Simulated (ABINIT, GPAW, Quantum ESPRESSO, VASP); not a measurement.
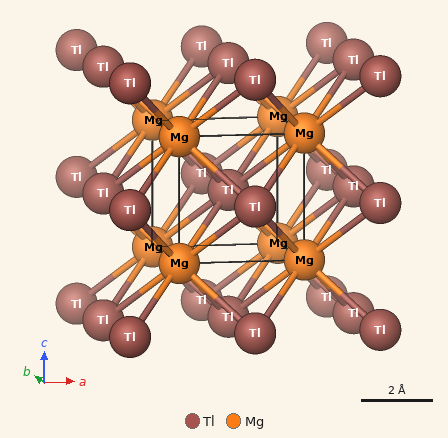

MgTl, caesium chloride (CsCl, B2) type, space group Pm-3m (No. 221), a = 3.628 Å, b = 3.628 Å, c = 3.628 Å, α = 90.00°, β = 90.00°, γ = 90.00° (23.88 Å³/atom). The crystal in a ball-and-stick representation, seen slightly off an axis. The wireframe shows the conventional unit cell. The first bonded neighbours in the surrounding cells are also shown. The cell is a structure as deposited in the Crystallography Open Database.

The cell was scaled uniformly, at fixed shape and fractional positions, in four programs or potential sets. Alike in all runs: functional PBE; k mesh 7 × 7 × 7 on the run's cell of 2 atoms; occupations fermi-dirac, width 0.05 eV; no spin polarisation; no spin-orbit coupling.

Energies from Quantum ESPRESSO (SSSP 1.3 efficiency):

| volume (Å³/atom) | E − E(lowest point) (meV/atom) |
| --- | --- |
| 22.444 | 25.90 |
| 22.922 | 14.93 |
| 23.399 | 7.17 |
| 23.877 | 2.35 |
| 24.354 | 0.02 |
| 24.832 | 0.00 |
| 25.309 | 1.93 |

### Fit a third-order Birch-Murnaghan equation of state to these points.

V0 = 24.60 Å³/atom (a0 = 3.664 Å), B0 = 36.5 GPa and B0′ = 5.3. V0 lies 3.0 % above the volume of the cell as given.

The same fit in all programs:

| program | V0 (Å³/atom) | a0 (Å) | B0 (GPa) | B0′ |
| --- | --- | --- | --- | --- |
| Quantum ESPRESSO (SSSP 1.3 efficiency) | 24.60 | 3.664 | 36.5 | 5.3 |
| ABINIT (JTH PAW PBE v2.0) | ? | ? | ? | ? |
| GPAW (PAW data 1.2.1) | 24.47 | 3.658 | 37.5 | 5.3 |
| VASP (PBE potentials, release 64 Tl_d, Mg) | 24.61 | 3.665 | 36.2 | 5.6 |

### What does ABINIT (JTH PAW PBE v2.0) give?

V0 = 24.69 Å³/atom, a0 = 3.669 Å, B0 = 36.1 GPa and B0′ = 5.4. The other rows span 24.47 to 24.61 Å³/atom and 36.2 to 37.5 GPa.

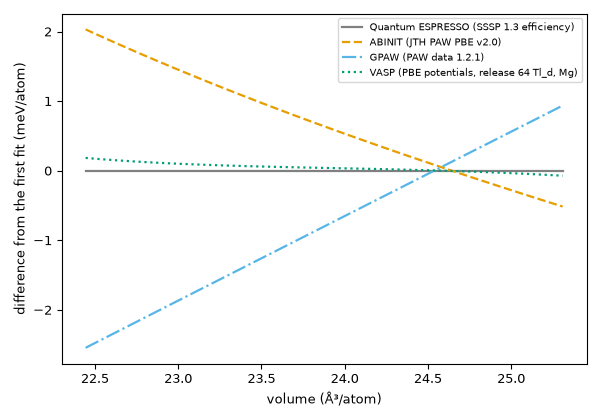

Each fitted curve, counted from its own minimum, less that of Quantum ESPRESSO (SSSP 1.3 efficiency). With one functional throughout, the spread comes from potentials, basis sets and numerical settings; B0′ is uncertain by a few tenths over so narrow a range.

Caveat: spin-orbit coupling matters for Tl, in volumes and forces too.

Wall time with 2 atoms in the input: PBE equation of state in Quantum ESPRESSO, 1.9 min on one thread. Time covers all that its run computed. The hosts were shared with other jobs, which can slow a run. The version of Quantum ESPRESSO was 7.5.
